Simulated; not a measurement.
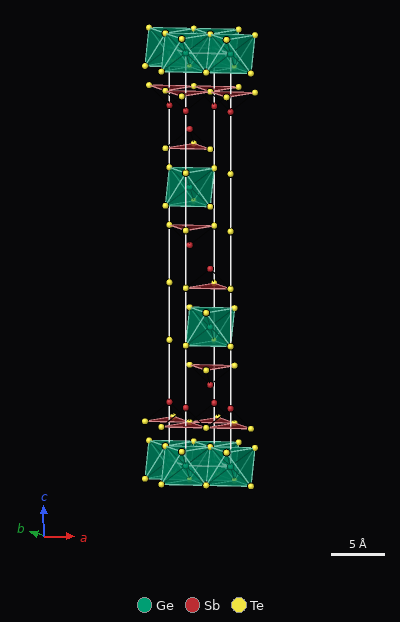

Fig. 1: The structure as given in the input (polyhedral view of the cell 3 times as large as that of the calculation, set on its symmetry axes, seen slightly off an axis; polyhedra are completed across the faces of the cell).

**What a change does: single-point calculation on GeSb₂Te₄**

System: GeSb₂Te₄ (R-3m, 7 atoms in the cell).
Method of run A: DFT PBE, scalar-relativistic, plane waves, PAW, no spin polarisation.

The structure derives from a Materials Project entry. Text and figures count atoms from 1; the logs count them from 0 in places.

**The input, run A**
```yaml
crystal:
  lattice:
    - [2.1592890373, 1.246666107, 13.2280394098]
    - [-2.1592890373, 1.246666107, 13.2280394098]
    - [0.0, -2.4933322139, 13.2280394098]
  atoms:
    - { symbol: Ge, position: [0.0, 0.0, 0.0] }
    - { symbol: Sb, position: [0.140589, 0.140589, 0.140589] }
    - { symbol: Sb, position: [0.859411, 0.859411, 0.859411] }
    - { symbol: Te, position: [0.430317, 0.430317, 0.430317] }
    - { symbol: Te, position: [0.569683, 0.569683, 0.569683] }
    - { symbol: Te, position: [0.291028, 0.291028, 0.291028] }
    - { symbol: Te, position: [0.708972, 0.708972, 0.708972] }
basis:
  ecutwfc: 420
kpoints:
  mp_grid: { grid: [6, 6, 6] }
hamiltonian:
  xc: pbe
scf:
  occupations: { method: gaussian, width: 0.1 }
output:
  forces: true
  stress: true
  eigenvalues: true
```

Launched with:
```bash
dft run input.yaml --threads 2 --pin off --max-ram 5120MiB --backend cpu --events-out ev --progress --plain --runs-dir out
```

Hardware: 2 threads of Arm Neoverse V2, 24 GiB of memory available, shared host.

**Output, shortened to warnings, some set-up lines, iterations and results (run A)**
```
Basis set: ecut = 420 eV, 4191 PW (Γ), FFT grids on a1−a3, a2−a3, a3, exchange–correlation on 60×60×180 points (8 copies of the dense FFT grid, shifted against one another)
Symmetry: 12 space group operations
k-points: 32 of 216
Initial density: superposition of atomic densities (neutral atoms: chi_scale 0, normalization atom), corrected by the library's trained network
[...]
SCF iter   1: F=—  HF=-45183.739619 eV  |F-HF|=—  |Δ(HF+E_count)|=         —  Δρ=2.74e-3  dr2=1.61e-1  ethr=1.77e-3  ⟨swp⟩=8.3  Hψ=8294  notcnv=0  defer=2
SCF iter   2: F=—  HF=-45183.726870 eV  |F-HF|=—  |Δ(HF+E_count)|=   1.27e-2  Δρ=1.43e-3  dr2=5.28e-2  ethr=1.49e-4  ⟨swp⟩=1.4  Hψ=2417  notcnv=0  defer=6
SCF iter   3: F=—  HF=-45183.723141 eV  |F-HF|=—  |Δ(HF+E_count)|=   3.73e-3  Δρ=4.77e-4  dr2=4.27e-3  ethr=4.89e-5  ⟨swp⟩=1.2  Hψ=1996  notcnv=0  defer=6
SCF iter   4: F=—  HF=-45183.722788 eV  |F-HF|=—  |Δ(HF+E_count)|=   3.53e-4  Δρ=2.64e-4  dr2=7.76e-4  ethr=3.95e-6  ⟨swp⟩=2.0  Hψ=2715  notcnv=0  defer=6
SCF iter   5: F=—  HF=-45183.722770 eV  |F-HF|=—  |Δ(HF+E_count)|=   1.81e-5  Δρ=1.39e-4  dr2=1.21e-4  ethr=7.18e-7  ⟨swp⟩=2.4  Hψ=2850  notcnv=0  defer=6
SCF iter   6: F=—  HF=-45183.722743 eV  |F-HF|=—  |Δ(HF+E_count)|=   2.69e-5  Δρ=6.91e-5  dr2=1.85e-5  ethr=1.12e-7  ⟨swp⟩=2.0  Hψ=2758  notcnv=0  defer=6
SCF iter   7: F=—  HF=-45183.722673 eV  |F-HF|=—  |Δ(HF+E_count)|=   6.96e-5  Δρ=2.03e-5  dr2=1.29e-6  ethr=1.71e-8  ⟨swp⟩=2.0  Hψ=2782  notcnv=0  defer=6
SCF iter   8: F=—  HF=-45183.722674 eV  |F-HF|=—  |Δ(HF+E_count)|=   1.07e-6  Δρ=6.33e-6  dr2=1.82e-7  ethr=1.19e-9  ⟨swp⟩=2.0  Hψ=3729  notcnv=0  defer=6
SCF iter   9: F=-45183.722674 eV  HF=-45183.722674 eV  |F-HF|=3.93e-10  |Δ(HF+E_count)|=   1.12e-7  Δρ=2.43e-6  dr2=2.72e-8  ethr=9.26e-11  ⟨swp⟩=11.3  Hψ=8719  notcnv=0
SCF 1 converged in 9 iterations: F = -45183.722674 eV  dr2 = 2.72e-8
SCF converged after 9 iterations
Free energy (F): -45183.722674 eV
Harris-Foulkes:  -45183.722674 eV  (|F-HF|=3.93e-10)
Internal energy: -45183.711833 eV  (E = F + TS)
E sigma→0 (E₀):  -45183.717254 eV
Entropy (-TS):   -0.010841 eV (-1.549 meV/atom)
Fermi energy:    9.423456 eV
--- Per-component energies (eV) ---
  E_band       = -1511.547635
  E_kinetic    = 1241.275253
  E_local      = -10388.917718  (includes V_loc(G=0)·N_el)
  E_nonlocal   = -104.101668
  E_hartree    = 5610.221841
  E_xc         = -847.733888
  E_vxc        = -670.798118  (∫ρ·V_xc dr)
  E_paw        = -29813.104754  (= ΣΔE_a)
  E_vpaw       = -2809.446384  (= ΣTr[D̂ρ^β])
  E_aug_tail   = -0.000473  (compensation charges beyond the density's cutoff)
  E_ewald      = -10881.350427
  E_smearing   = -0.010841  (= −TS)
  E_closure    = -0.000000  (closes the sum)
  Σ components = -45183.722674   (vs F -45183.722674, Δ=0.00e0)
--- Forces (eV/Å), atoms counted from 1 ---
  atom   1  Ge    -0.00000000     0.00000000     0.00000000
  atom   2  Sb     0.00000000     0.00000000     0.01629086
  atom   3  Sb     0.00000000    -0.00000000    -0.01629086
  atom   4  Te     0.00000000    -0.00000000    -0.02854889
  atom   5  Te     0.00000000     0.00000000     0.02854889
  atom   6  Te     0.00000000     0.00000000     0.09902027
  atom   7  Te     0.00000000    -0.00000000    -0.09902027
  max |Σ_I F_I| component: 1.16e-18 eV/Å
--- Stress (GPa, compression-positive) ---
        0.014912       0.000000      -0.000000
        0.000000       0.014912      -0.000000
       -0.000000      -0.000000      -0.148511
  P = ⅓ Tr σ = -0.0396 GPa (-0.396 kbar)
```

Run B used a changed input.

**The two runs side by side**

```csv
quantity,run A,run B
outcome,converged,converged
free energy per atom (eV),−6454.8175,−6454.8206
"energy per atom, smearing taken to zero (eV)",−6454.8168,−6454.8201
gap on the mesh (eV),0.00,0.00
pressure (GPa),−0.04,−0.05
largest force (eV/Å),0.099,0.134
SCF iterations,9,9
irreducible k-points,32,189
plane waves at Γ,4191,4191
wall time (shared host),12 s,94 s
```

Which change of the input explains these differences?

The change (lines with − go, lines with + come):
```diff
-  mp_grid: { grid: [6, 6, 6] }
+  mp_grid: { grid: [12, 12, 12] }
+  populations: true
```

The free energy of run B is 3.1 meV per atom lower, which measures how much it depends on this numerical setting. The largest force goes from 0.099 to 0.134 eV/Å. The number of SCF iterations is the same. The irreducible k-points go from 32 to 189. On the same kind of shared host run B took about 7.6 times as long.

**Output, shortened to warnings, some set-up lines, iterations and results (run B)**
```
Basis set: ecut = 420 eV, 4191 PW (Γ), FFT grids on a1−a3, a2−a3, a3, exchange–correlation on 60×60×180 points (8 copies of the dense FFT grid, shifted against one another)
Symmetry: 12 space group operations
k-points: 189 of 1728
Initial density: superposition of atomic densities (neutral atoms: chi_scale 0, normalization atom), corrected by the library's trained network
[...]
SCF iter   1: F=—  HF=-45183.759912 eV  |F-HF|=—  |Δ(HF+E_count)|=         —  Δρ=2.69e-3  dr2=1.43e-1  ethr=1.77e-3  ⟨swp⟩=8.0  Hψ=48718  notcnv=0  defer=10
SCF iter   2: F=—  HF=-45183.747851 eV  |F-HF|=—  |Δ(HF+E_count)|=   1.21e-2  Δρ=1.40e-3  dr2=4.68e-2  ethr=1.33e-4  ⟨swp⟩=1.5  Hψ=14443  notcnv=0  defer=25
SCF iter   3: F=—  HF=-45183.744504 eV  |F-HF|=—  |Δ(HF+E_count)|=   3.35e-3  Δρ=4.53e-4  dr2=3.86e-3  ethr=4.33e-5  ⟨swp⟩=1.5  Hψ=11886  notcnv=0  defer=25
SCF iter   4: F=—  HF=-45183.744186 eV  |F-HF|=—  |Δ(HF+E_count)|=   3.18e-4  Δρ=2.48e-4  dr2=7.29e-4  ethr=3.57e-6  ⟨swp⟩=2.0  Hψ=15805  notcnv=0  defer=25
SCF iter   5: F=—  HF=-45183.744170 eV  |F-HF|=—  |Δ(HF+E_count)|=   1.62e-5  Δρ=1.33e-4  dr2=1.15e-4  ethr=6.75e-7  ⟨swp⟩=2.1  Hψ=15059  notcnv=0  defer=25
SCF iter   6: F=—  HF=-45183.744145 eV  |F-HF|=—  |Δ(HF+E_count)|=   2.44e-5  Δρ=6.57e-5  dr2=1.86e-5  ethr=1.06e-7  ⟨swp⟩=2.0  Hψ=16227  notcnv=0  defer=25
SCF iter   7: F=—  HF=-45183.744070 eV  |F-HF|=—  |Δ(HF+E_count)|=   7.49e-5  Δρ=1.98e-5  dr2=1.40e-6  ethr=1.72e-8  ⟨swp⟩=2.0  Hψ=16393  notcnv=0  defer=26
SCF iter   8: F=—  HF=-45183.744071 eV  |F-HF|=—  |Δ(HF+E_count)|=   8.95e-7  Δρ=6.09e-6  dr2=1.72e-7  ethr=1.30e-9  ⟨swp⟩=2.0  Hψ=20910  notcnv=0  defer=26
SCF iter   9: F=-45183.744071 eV  HF=-45183.744071 eV  |F-HF|=1.79e-9  |Δ(HF+E_count)|=   9.72e-8  Δρ=2.32e-6  dr2=2.36e-8  ethr=9.26e-11  ⟨swp⟩=11.1  Hψ=52685  notcnv=0
SCF 1 converged in 9 iterations: F = -45183.744071 eV  dr2 = 2.36e-8
SCF converged after 9 iterations
Free energy (F): -45183.744071 eV
Harris-Foulkes:  -45183.744071 eV  (|F-HF|=1.79e-9)
Internal energy: -45183.737118 eV  (E = F + TS)
E sigma→0 (E₀):  -45183.740595 eV
Entropy (-TS):   -0.006954 eV (-0.993 meV/atom)
Fermi energy:    9.398635 eV
--- Per-component energies (eV) ---
  E_band       = -1511.527717
  E_kinetic    = 1241.262211
  E_local      = -10388.962467  (includes V_loc(G=0)·N_el)
  E_nonlocal   = -104.108533
  E_hartree    = 5610.255912
  E_xc         = -847.743013
  E_vxc        = -670.808855  (∫ρ·V_xc dr)
  E_paw        = -29813.090328  (= ΣΔE_a)
  E_vpaw       = -2809.418564  (= ΣTr[D̂ρ^β])
  E_aug_tail   = -0.000473  (compensation charges beyond the density's cutoff)
  E_ewald      = -10881.350427
  E_smearing   = -0.006954  (= −TS)
  E_closure    = -0.000000  (closes the sum)
  Σ components = -45183.744071   (vs F -45183.744071, Δ=0.00e0)
--- Forces (eV/Å), atoms counted from 1 ---
  atom   1  Ge     0.00000000     0.00000000    -0.00000000
  atom   2  Sb     0.00000000     0.00000000     0.05203967
  atom   3  Sb     0.00000000    -0.00000000    -0.05203967
  atom   4  Te     0.00000000    -0.00000000    -0.02189021
  atom   5  Te     0.00000000     0.00000000     0.02189021
  atom   6  Te     0.00000000     0.00000000     0.13354931
  atom   7  Te     0.00000000    -0.00000000    -0.13354931
  max |Σ_I F_I| component: 2.78e-17 eV/Å
--- Stress (GPa, compression-positive) ---
        0.045052       0.000000      -0.000000
        0.000000       0.045052      -0.000000
       -0.000000      -0.000000      -0.225373
  P = ⅓ Tr σ = -0.0451 GPa (-0.451 kbar)
--- Löwdin populations: 7 sites ---
  site symbol       q [e]
     0     Ge     14.1021
     1     Sb     14.9747
     2     Sb     14.9747
     3     Te     15.8264
     4     Te     15.8264
     5     Te     16.0163
     6     Te     16.0163
  spilling = 0.002438 (of n_electrons = 108.000000)
```
